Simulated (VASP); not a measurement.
# ZnSe: one change and its effect

System: ZnSe (F-43m, 2 atoms in the cell).
Method of run A: Kohn-Sham DFT of a periodic cell, PBE with D3(BJ), VASP PAW PBE potentials, recommended, no spin polarisation (VASP 6.6.1).

The structure derives from a Materials Project entry. 

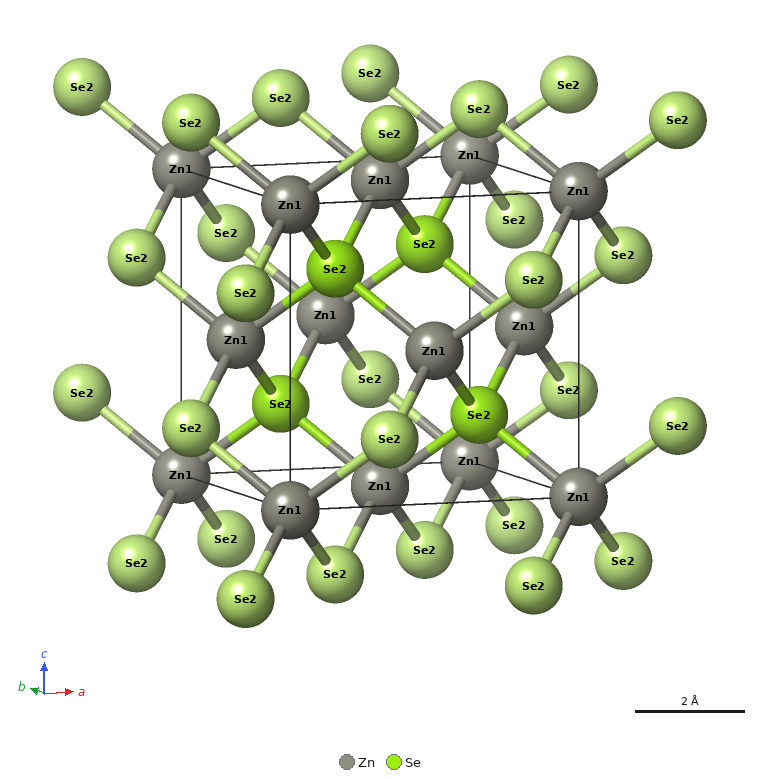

Figure 1. The structure as given in the input (ball-and-stick view of the cell 4 times as large as that of the calculation, set on its symmetry axes, seen slightly off an axis; neighbours outside the cell are drawn fainter; atoms are numbered from 1 in the order of the input). Near neighbours in the crystal (not all of them lie inside the picture): Zn has 4 Se at 2.45 Å; Se has 4 Zn at 2.45 Å.

**INCAR, run A**
```
ALGO = Normal
EDIFF = 1E-7
EDIFFG = -0.005
ENCUT = 600
GGA = PE
IBRION = 2
ISIF = 3
ISMEAR = 0
IVDW = 12
LASPH = T
LCHARG = F
LREAL = F
LWAVE = F
NELM = 60
NSW = 90
PREC = Accurate
SIGMA = 0.02
```

**KPOINTS, run A**
```
k-points
0
Gamma
  8 8 8
```

**POSCAR, run A**
```
ZnSe
1.0
    0.0000000000      2.8324425400      2.8324425400
    2.8324425400      0.0000000000      2.8324425400
    2.8324425400      2.8324425400      0.0000000000
Zn Se
1 1
Direct
    0.0000000000      0.0000000000      0.0000000000
    0.2500000000      0.2500000000      0.2500000000
```

Command:
```bash
cat potpaw_PBE.64/Zn/POTCAR potpaw_PBE.64/Se/POTCAR > POTCAR
mpirun -np 1 vasp_std > vasp.out
```

Hardware: 1 thread of Intel Xeon (Sapphire Rapids), 128 GiB of memory available, shared host.

**OSZICAR and lines of OUTCAR (run A)**
```
N       E                     dE             d eps       ncg     rms          rms(c)
DAV:   1     0.918509359374E+02    0.91851E+02   -0.96635E+03   754   0.173E+03
DAV:   2    -0.219323122067E+00   -0.92070E+02   -0.88174E+02   834   0.296E+02
DAV:   3    -0.624471458164E+01   -0.60254E+01   -0.59965E+01   924   0.729E+01
DAV:   4    -0.630693017630E+01   -0.62216E-01   -0.62196E-01   839   0.809E+00
DAV:   5    -0.630726371574E+01   -0.33354E-03   -0.33353E-03   894   0.549E-01    0.476E+00
DAV:   6    -0.603611986636E+01    0.27114E+00   -0.69572E-01  1079   0.295E+01    0.364E+00
DAV:   7    -0.601854923726E+01    0.17571E-01   -0.19404E-01   824   0.446E+00    0.153E+00
DAV:   8    -0.601855539791E+01   -0.61607E-05   -0.43448E-03   943   0.680E-01    0.469E-01
DAV:   9    -0.601880272091E+01   -0.24732E-03   -0.11140E-03   834   0.304E-01    0.687E-02
DAV:  10    -0.601889009877E+01   -0.87378E-04   -0.14629E-04   875   0.123E-01    0.173E-02
DAV:  11    -0.601890263497E+01   -0.12536E-04   -0.31903E-05   867   0.633E-02    0.554E-03
DAV:  12    -0.601890393307E+01   -0.12981E-05   -0.42766E-06   874   0.195E-02    0.405E-03
DAV:  13    -0.601890391917E+01    0.13900E-07   -0.64633E-07   829   0.838E-03
   1 F= -.66644795E+01 E0= -.66644795E+01  d E =-.666448E+01
       N       E                     dE             d eps       ncg     rms          rms(c)
DAV:   1    -0.601824554377E+01    0.65839E-03   -0.97996E-03   909   0.215E+00    0.193E-01
DAV:   2    -0.601760440679E+01    0.64114E-03   -0.23590E-03   894   0.141E+00    0.708E-02
DAV:   3    -0.601752834188E+01    0.76065E-04   -0.82017E-05   799   0.896E-02    0.338E-02
DAV:   4    -0.601751017523E+01    0.18167E-04   -0.12769E-05   882   0.433E-02    0.131E-02
DAV:   5    -0.601750816611E+01    0.20091E-05   -0.30709E-06  1133   0.342E-02    0.111E-03
DAV:   6    -0.601750816695E+01   -0.83992E-09   -0.80923E-07   779   0.148E-02
   2 F= -.66645072E+01 E0= -.66645072E+01  d E =-.277467E-04
[... from OUTCAR:]
  energy without entropy =       -6.01750817  energy(sigma->0) =       -6.01750817
 E-fermi :   1.7290     XC(G=0):  -9.3371     alpha+bet : -7.2298
  external pressure =        0.04 kB  Pullay stress =        0.00 kB
  free  energy   TOTEN  =        -6.6645072417 eV
  energy  without entropy=       -6.6645072417  energy(sigma->0) =       -6.66450724
```

The input of run B differs as follows (lines with − go, lines with + come):
```diff
-IVDW = 12
```

How does run B compare with run A?

The total energies belong to different models, so their difference says nothing on which is more stable or more accurate. The gap on the mesh goes from 1.30 to 1.14 eV. The volume per atom goes from 22.68 to 23.63 Å³. The SCF takes 32 iterations over all geometry steps against 19. On the same kind of shared host run B took about 1.4 times as long.

**OSZICAR and lines of OUTCAR (run B)**
```
N       E                     dE             d eps       ncg     rms          rms(c)
DAV:   1     0.918509359374E+02    0.91851E+02   -0.96635E+03   754   0.173E+03
DAV:   2    -0.219323122067E+00   -0.92070E+02   -0.88174E+02   834   0.296E+02
DAV:   3    -0.624471458164E+01   -0.60254E+01   -0.59965E+01   924   0.729E+01
DAV:   4    -0.630693017630E+01   -0.62216E-01   -0.62196E-01   839   0.809E+00
DAV:   5    -0.630726371574E+01   -0.33354E-03   -0.33353E-03   894   0.549E-01    0.476E+00
DAV:   6    -0.603611986636E+01    0.27114E+00   -0.69572E-01  1079   0.295E+01    0.364E+00
DAV:   7    -0.601854923726E+01    0.17571E-01   -0.19404E-01   824   0.446E+00    0.153E+00
[...]
       N       E                     dE             d eps       ncg     rms          rms(c)
DAV:   1    -0.605302962756E+01   -0.21864E-01   -0.27892E-01   904   0.109E+01    0.103E+00
DAV:   2    -0.603483596737E+01    0.18194E-01   -0.69164E-02   894   0.759E+00    0.370E-01
DAV:   3    -0.603266563225E+01    0.21703E-02   -0.23988E-03   799   0.514E-01    0.176E-01
DAV:   4    -0.603213903246E+01    0.52660E-03   -0.36468E-04   867   0.234E-01    0.711E-02
DAV:   5    -0.603207169704E+01    0.67335E-04   -0.89473E-05  1123   0.180E-01    0.580E-03
DAV:   6    -0.603207228999E+01   -0.59295E-06   -0.22522E-05   829   0.765E-02    0.631E-03
DAV:   7    -0.603207198215E+01    0.30783E-06   -0.29495E-06   904   0.306E-02    0.355E-03
DAV:   8    -0.603207198738E+01   -0.52269E-08   -0.72273E-07   764   0.172E-02
   3 F= -.60320720E+01 E0= -.60320720E+01  d E =-.131681E-01
[... from OUTCAR:]
  free energy    TOTEN  =        -6.03207199 eV
  energy without entropy =       -6.03207199  energy(sigma->0) =       -6.03207199
 E-fermi :   1.4370     XC(G=0):  -9.1513     alpha+bet : -6.9399
  free  energy   TOTEN  =        -6.0320719874 eV
  energy  without entropy=       -6.0320719874  energy(sigma->0) =       -6.03207199
```

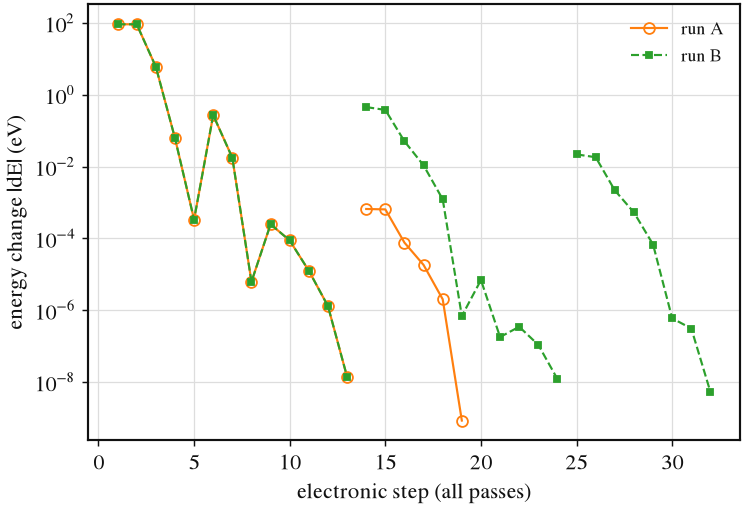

Figure 2. Convergence of the two runs: energy change |dE| against the electronic step. A break in a curve parts two SCF passes. Run A takes 19 steps in all, and run B takes 32.

**The two runs side by side**

```csv
quantity,run A,run B
outcome,converged,converged
free energy per atom (eV),−3.3323,−3.0160
gap on the mesh (eV),1.30,1.14
pressure (GPa),0.00,0.01
volume per atom (Å³),22.68,23.63
largest force (eV/Å),0.000,0.000
SCF iterations,19,32
irreducible k-points,29,29
```

Wall times with 2 atoms in the input: PBE+D3(BJ) cell relaxation, 27 s; PBE cell relaxation, 38 s. They ran on one MPI rank of Intel Xeon Platinum 8488C (Sapphire Rapids). This isn't a like-for-like benchmark. The machines were shared with other jobs, which can slow a run.
